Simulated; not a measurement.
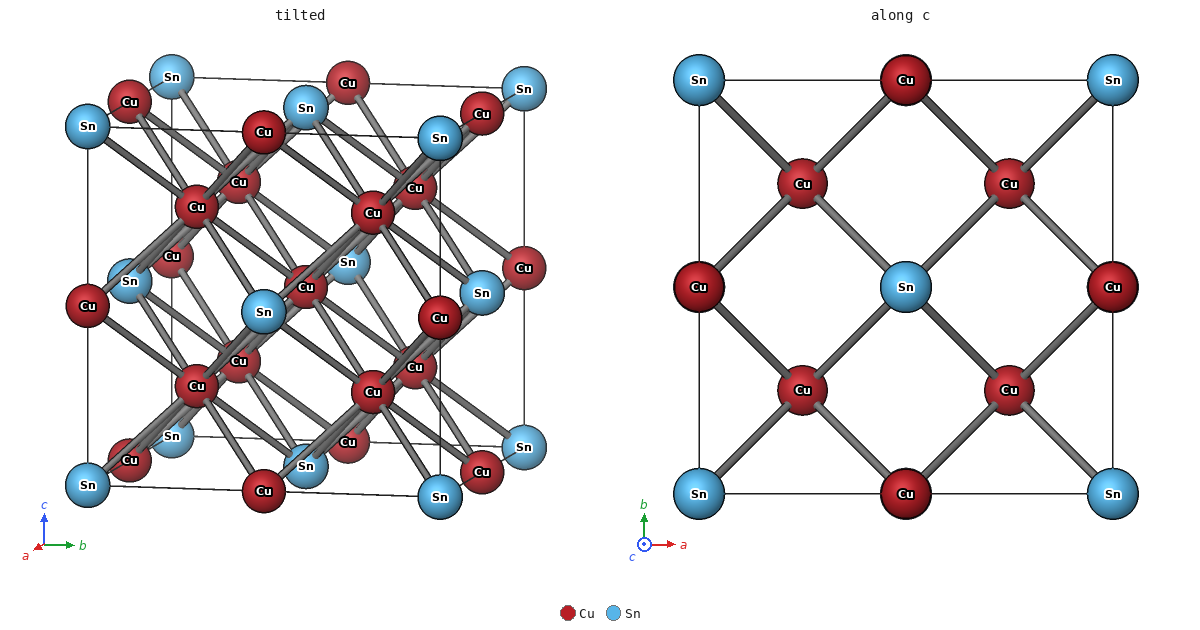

Ball-and-stick drawing of the structure, looking slightly off an axis and along the c axis. Atoms at the boundary of the conventional unit cell (the box) are drawn once for each face, edge or corner they touch. Cell: a = 6.05 Å, b = 6.05 Å, c = 6.05 Å, α = 90.00°, β = 90.00°, γ = 90.00°.

Its origin is a structure listed in the Materials Project. Earlier steps of the study may have refined or changed the cell and positions. It was run through an electronic-structure code as a DFT input.

> Caption:

It has the composition Cu₃Sn. It is face-centred cubic, space group Fm-3m (No. 225). The structure is of the kind named D0₃ (BiF₃ or Fe₃Al type). In the cell are 12 Cu, 4 Sn, which makes 4 formula units. The neighbours of Sn are eight Cu in a cubic arrangement at about 2.6 Å. Cu takes two kinds of site: 4b with eight Cu in a cubic arrangement at about 2.6 Å; 8c with four Cu and four Sn in a cubic arrangement (about 2.6 Å to Cu, 2.6 Å to Sn). The bonds build a three-dimensional framework.

Method used: DFT PBEsol, scalar-relativistic, plane waves, PAW. It ran with a kinetic-energy cutoff of 420 eV, k-points about 0.15 Å⁻¹ apart, Gaussian smearing of 0.1 eV, no spin polarisation.

> Metal or not?

No gap: in this calculation bands cross the Fermi level.

> State the Bader charges by element.

Cu -0.13 to -0.01 e; Sn +0.27 e.

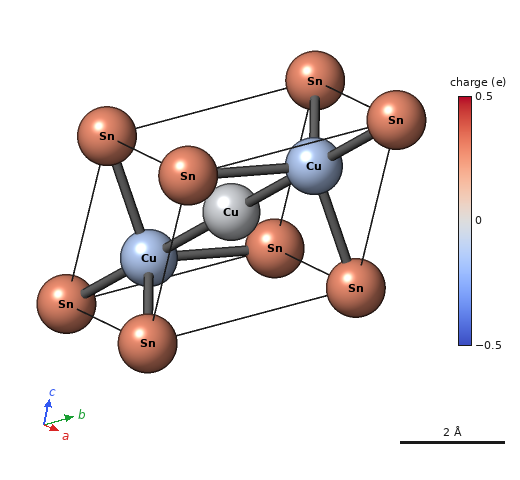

The atoms coloured by those charges. The run's cell of 4 atoms is drawn, so axes and origin can differ from the first picture.

> Is the structure in equilibrium?

Yes. All forces vanish to within 0.01 eV/Å. The pressure is 0.0 GPa, close to zero.

Run time: the PBEsol single point behind this (4 atoms in its input) needed 63 s of wall time on one thread of Arm Neoverse V2, with a peak memory of 0.52 GiB. Launch command: `dft run input.yaml --threads 1 --pin off --max-ram 2560MiB --backend cpu --events-out ev --progress --plain --runs-dir out`. The host was shared, so the time is rough. The program was a development build.
